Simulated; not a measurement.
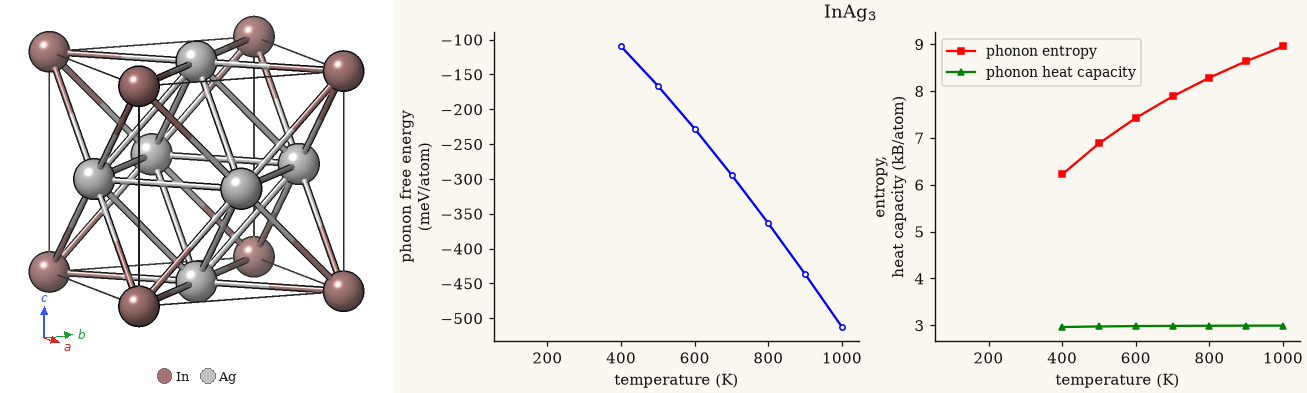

The plot gives the computed phonon free energy, phonon entropy and phonon heat capacity against temperature for InAg₃, space group Pm-3m (No. 221). The conventional cell is drawn beside the plot.

Cell as given: a = 4.138 Å, b = 4.138 Å, c = 4.138 Å, α = 90.00°, β = 90.00°, γ = 90.00°; 4 atoms.

How it was computed, with an electronic-structure code: plane-wave density functional theory, PAW datasets, Gaussian smearing 0.05 eV: harmonic lattice thermodynamics at fixed volume from displacements in the supercell given; kB is Boltzmann's constant. Level: PBEsol, no spin polarisation.

| setting | value |
| --- | --- |
| PAW set | soft_2 |
| wave cutoff | 420 eV |
| symmetry use | detected |
| k mesh of unit cell | 8×8×8 |
| supercell | (2, 2, 2) |

The points at temperature 100 K, 200 K and 300 K are left out of the plot. What values does the calculation give there?

```
temperature (K)  phonon free energy (meV/atom)  phonon entropy (kB/atom)  phonon heat capacity (kB/atom)
            100                             11                     2.315                           2.494
            200                            -18                     4.194                           2.859
            300                            -60                     5.371                           2.936
```

Limits of the calculation: a metal or a gap under 0.1 eV, low and unstable modes depend on mesh and smearing.

The PBEsol phonon run behind this took 7 min of wall time on 4 threads of Intel Xeon at 2.5 GHz (Skylake/Cascade Lake), with a peak memory of 5.6 GiB. Command: `dft run input.yaml --threads 4 --pin off --max-ram 7168MiB --backend cpu --events-out ev --progress --plain --runs-dir out`. The host was shared with other jobs. The program was a development build.
